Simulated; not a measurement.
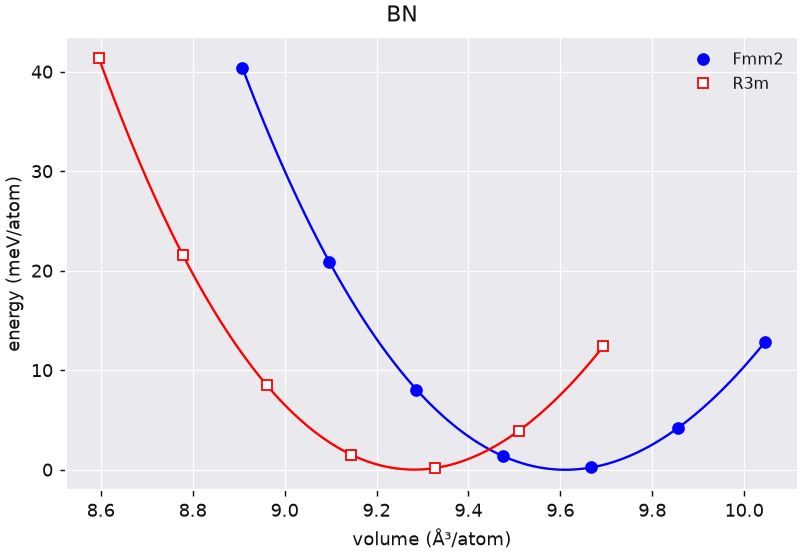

The plot gives the computed energy against volume, with one curve for each structure, for BN. Each energy curve has its own zero, so the curves don't rank the structures.

How it was computed, with an electronic-structure code: plane-wave DFT, no spin polarisation; energies at scaled volumes of the given cell, shape and fractions fixed, counted from the fit's minimum, third-order Birch-Murnaghan fit. Level: PBE.

- occupations: Fermi–Dirac
- smearing width: 0.05 eV
- potentials: built-in PAW
- wave cutoff: 420 eV
- density cutoff: 1680 eV

Settings that differ: Fmm2: k mesh 13×13×13; R3m: k mesh 12×12×12.

Tabulate the plotted points.

Fmm2:
```json
{"volume (Å³/atom)": "8.91", "energy (meV/atom)": "40.40"}
{"volume (Å³/atom)": "9.10", "energy (meV/atom)": "20.87"}
{"volume (Å³/atom)": "9.29", "energy (meV/atom)": "8.05"}
{"volume (Å³/atom)": "9.48", "energy (meV/atom)": "1.34"}
{"volume (Å³/atom)": "9.67", "energy (meV/atom)": "0.22"}
{"volume (Å³/atom)": "9.86", "energy (meV/atom)": "4.20"}
{"volume (Å³/atom)": "10.04", "energy (meV/atom)": "12.85"}
```

R3m:
```json
{"volume (Å³/atom)": "8.5960", "energy (meV/atom)": "41.37"}
{"volume (Å³/atom)": "8.7789", "energy (meV/atom)": "21.55"}
{"volume (Å³/atom)": "8.9618", "energy (meV/atom)": "8.46"}
{"volume (Å³/atom)": "9.1447", "energy (meV/atom)": "1.52"}
{"volume (Å³/atom)": "9.3276", "energy (meV/atom)": "0.16"}
{"volume (Å³/atom)": "9.5104", "energy (meV/atom)": "3.92"}
{"volume (Å³/atom)": "9.6933", "energy (meV/atom)": "12.38"}
```

Caveats: shape and atomic fractions are frozen while scaling, which makes layered, chain and framework solids too stiff.

Timing: of two timed runs behind this (PBE equation of state; inputs of 2 atoms), the shorter took 14 s of wall time and the longer 22 s, on 2 threads of Arm Neoverse V1 or Arm Neoverse V2. The hosts were shared with other jobs. The program was a development build.
